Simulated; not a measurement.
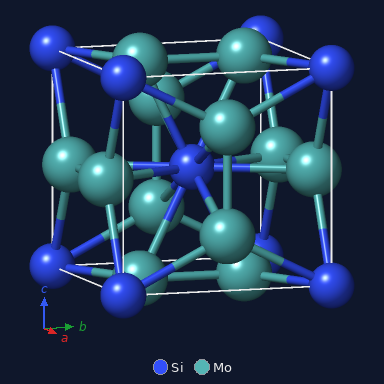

System: a slab cut from SiMo₃ (slab content Si₇Mo₂₄), space group Pm-3n (No. 223). The picture shows the bulk cell.

Structure:
```
CELL_PARAMETERS angstrom
4.86160 0.00000 0.00000
0.00000 4.86160 0.00000
0.00000 0.00000 4.86160
ATOMIC_POSITIONS crystal
Si 0.00000 0.00000 0.00000
Si 0.50000 0.50000 0.50000
Mo 0.25000 0.00000 0.50000
Mo 0.50000 0.75000 0.00000
Mo 0.75000 0.00000 0.50000
Mo 0.50000 0.25000 0.00000
Mo 0.00000 0.50000 0.75000
Mo 0.00000 0.50000 0.25000
```

Method: spacing and rumpling of the atomic planes of a slab cut from the relaxed bulk cell along the Miller plane (conventional indices), bottom to top, after all atoms relax, plane waves with PAW datasets, Γ-centred k mesh. Level: PBEsol, no spin polarisation.

```csv
setting,value
space group in which the indices count,223
Miller index h,1
Miller index k,1
Miller index l,1
top plane,Mo
bottom plane,Mo
planes,15
surface cell,"(1, 1)"
slab thickness as cut,9.82 Å
vacuum,15 Å
surface area,40.94 Å²
surface a,6.875 Å
surface b,6.875 Å
surface angle,120 °
slab atoms,31
excess atoms,Mo3
wave cutoff,420 eV
k mesh,6×6×1
occupations,Gaussian
smearing width,0.1 eV
boundary,dipole corrected
```

Describe the result: the spacing change of each pair of planes. The cases: 1–2; 2–3; 3–4; 4–5; 5–6; 6–7; 7–8; 8–9; 9–10; 10–11; 11–12; 12–13; 13–14; 14–15.

The least value, −0.112 Å, is that of 1–2 and 14–15, and the largest, 0.150 Å, that of 3–4 and 12–13.

| pair of planes | spacing change (Å) | spacing to next (Å) | content of the two planes |
| --- | --- | --- | --- |
| 1–2 | −0.112 | 0.589 | Mo3 and Si |
| 2–3 | −0.099 | 0.603 | Si and Mo3 |
| 3–4 | 0.150 | 0.852 | Mo3 and Si |
| 4–5 | −0.095 | 0.607 | Si and Mo3 |
| 5–6 | −0.038 | 0.664 | Mo3 and Si |
| 6–7 | 0.040 | 0.742 | Si and Mo3 |
| 7–8 | −0.004 | 0.697 | Mo3 and Si |
| 8–9 | −0.004 | 0.697 | Si and Mo3 |
| 9–10 | 0.040 | 0.742 | Mo3 and Si |
| 10–11 | −0.038 | 0.664 | Si and Mo3 |
| 11–12 | −0.095 | 0.607 | Mo3 and Si |
| 12–13 | 0.150 | 0.852 | Si and Mo3 |
| 13–14 | −0.099 | 0.603 | Mo3 and Si |
| 14–15 | −0.112 | 0.589 | Si and Mo3 |

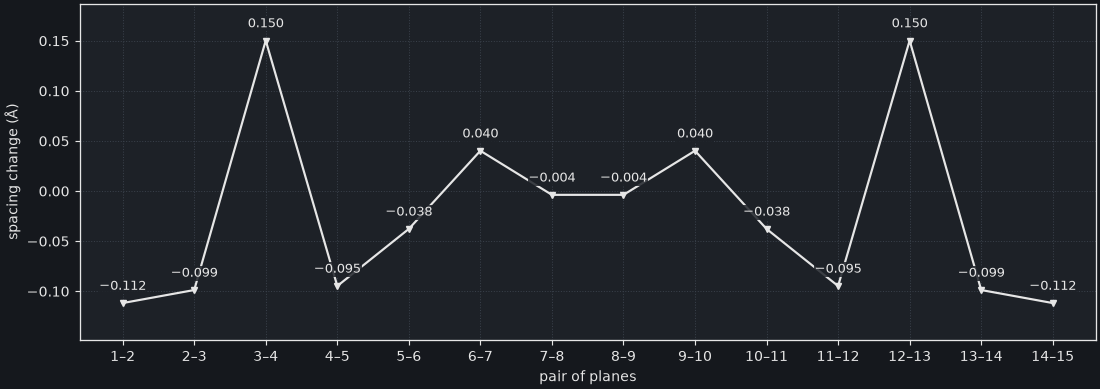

Limits of the calculation: coarse k mesh.

Wall time of the runs: PBEsol single point (2 runs, 8 to 31 atoms), 3.1 to 94 s each on 4 threads of Arm Neoverse V1; PBEsol cell relaxation (8 atoms), 53 s on 2 threads of Intel Xeon Platinum 8259CL (Skylake/Cascade Lake); PBEsol relaxation (31 atoms), 8.4 min on 4 threads of Arm Neoverse V1. Launch command of the longest: `dft run input.yaml --threads 4 --pin off --max-ram 10240MiB --backend cpu --events-out ev --progress --plain --runs-dir out`. The times give a sense of scale, and aren't a controlled comparison. The hosts were shared, and the program was a development build.
